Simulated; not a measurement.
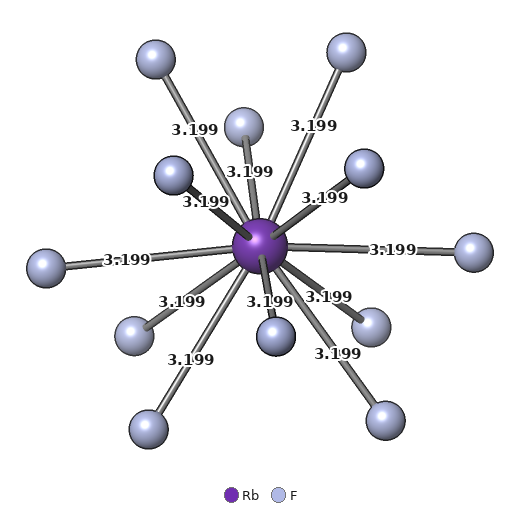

The surroundings of site Rb1 (at 0.250, 0.750, 0.750) in KRb₂ScF₆ (Fm-3m), with bond lengths in Å.

Source of the atomic positions: coordinates from a relaxation with the program, DFT, r2SCAN, plane waves, PAW.

```xyz
40
Lattice="9.0204 0.0000 0.0000 0.0000 9.0204 0.0000 0.0000 0.0000 9.0204" Properties=species:S:1:pos:R:3 pbc="T T T"
K     4.5102    0.0000    0.0000
Rb    2.2551    6.7653    6.7653
Rb    2.2551    2.2551    6.7653
Sc    0.0000    0.0000    0.0000
F     2.0106    0.0000    0.0000
F     4.5102    6.5208    0.0000
F     7.0098    0.0000    0.0000
F     4.5102    2.4996    0.0000
F     4.5102    0.0000    6.5208
F     0.0000    0.0000    7.0098
K     4.5102    4.5102    4.5102
Rb    2.2551    2.2551    2.2551
Rb    2.2551    6.7653    2.2551
Sc    0.0000    4.5102    4.5102
F     2.0106    4.5102    4.5102
F     4.5102    2.0106    4.5102
F     7.0098    4.5102    4.5102
F     4.5102    7.0098    4.5102
F     4.5102    4.5102    2.0106
F     0.0000    4.5102    2.4996
K     0.0000    0.0000    4.5102
Rb    6.7653    6.7653    2.2551
Rb    6.7653    2.2551    2.2551
Sc    4.5102    0.0000    4.5102
F     6.5208    0.0000    4.5102
F     0.0000    6.5208    4.5102
F     2.4996    0.0000    4.5102
F     0.0000    2.4996    4.5102
F     0.0000    0.0000    2.0106
F     4.5102    0.0000    2.4996
K     0.0000    4.5102    0.0000
Rb    6.7653    2.2551    6.7653
Rb    6.7653    6.7653    6.7653
Sc    4.5102    4.5102    0.0000
F     6.5208    4.5102    0.0000
F     0.0000    2.0106    0.0000
F     2.4996    4.5102    0.0000
F     0.0000    7.0098    0.0000
F     0.0000    4.5102    6.5208
F     4.5102    4.5102    7.0098
```

Bond valence s = exp((R0 − d)/b), R0 fitted to published crystal structures with b = 0.37 Å; R0 in Å: Rb+–F 2.113.

> Calculate the bond-valence sum of Rb1 from the bonds drawn.

12 × 0.053 = 0.64 v.u., against a formal valence of 1: underbonded (bonds long for this ion) by 0.36.

Further R0 (Å): K+–F 1.971; Sc3+–F 1.748.

> And over the whole structure?

```csv
site,"x, y, z",formal valence,bond-valence sum,difference
K1,"0.500, 0.000, 0.000",+1,1.45,0.45
Rb1,"0.250, 0.750, 0.750",+1,0.64,-0.36
Sc1,"0.000, 0.000, 0.000",+3,2.95,-0.05
F1,"0.223, 0.000, 0.000",−1,0.95,-0.05
```

These sums include all anions within 5 Å. The global instability index (root mean square of the differences over all atoms) is 0.22 v.u.: above 0.2, which by the usual rule of thumb marks a strained structure, or a parameter that doesn't suit the bond.

Run time: the r2SCAN relaxation behind this (10 atoms in its input) took 15 s on 2 threads of AMD EPYC 7R13 (Zen 3), with a peak memory of 1 GiB. Command: `dft run input.yaml --threads 2 --pin off --max-ram 20275MiB --backend cpu --events-out ev --progress --plain --runs-dir out`. The host was shared, so the time is rough. The program was a development build.
